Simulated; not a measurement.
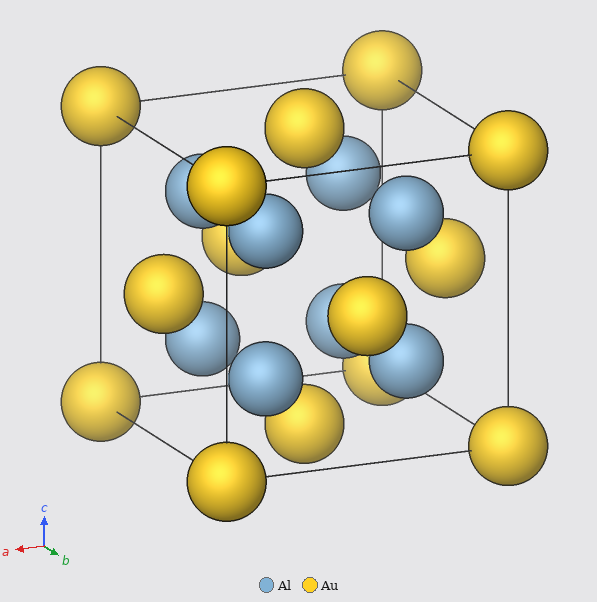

Spheres-only representation of a periodic structure, projected from a general direction. The lines enclose the conventional unit cell; boundary atoms appear with their images.

Al$_{2}$Au, space group Fm-3m (No. 225), a = 5.81 Å, b = 5.81 Å, c = 5.81 Å, α = 90.00°, β = 90.00°, γ = 90.00°.

Results below were computed with DFT PBEsol, scalar-relativistic, plane waves, PAW; the settings were a plane-wave cutoff of 420 eV, k-points about 0.16 Å⁻¹ apart, Gaussian smearing of 0.1 eV, no spin polarisation.

**Does it come out as a metal, or with a gap?**

No gap: in this calculation bands cross the Fermi level.

**State the hydrostatic pressure.**

The computed pressure is 13.7 GPa (compressed: it would expand).

It derives from a structure as deposited in the Crystallography Open Database. The cell was then strained or its atoms displaced on purpose. It was run through an electronic-structure code as a DFT input.

At this level of theory the run's own cell isn't at rest (compressed, at 14 GPa), so its distances can differ from those at equilibrium, the more so the softer the solid.

Run time: the PBEsol single point behind this (3 atoms in its input) took 1.9 s of wall time on one thread (processor not recorded). The program was a development build.
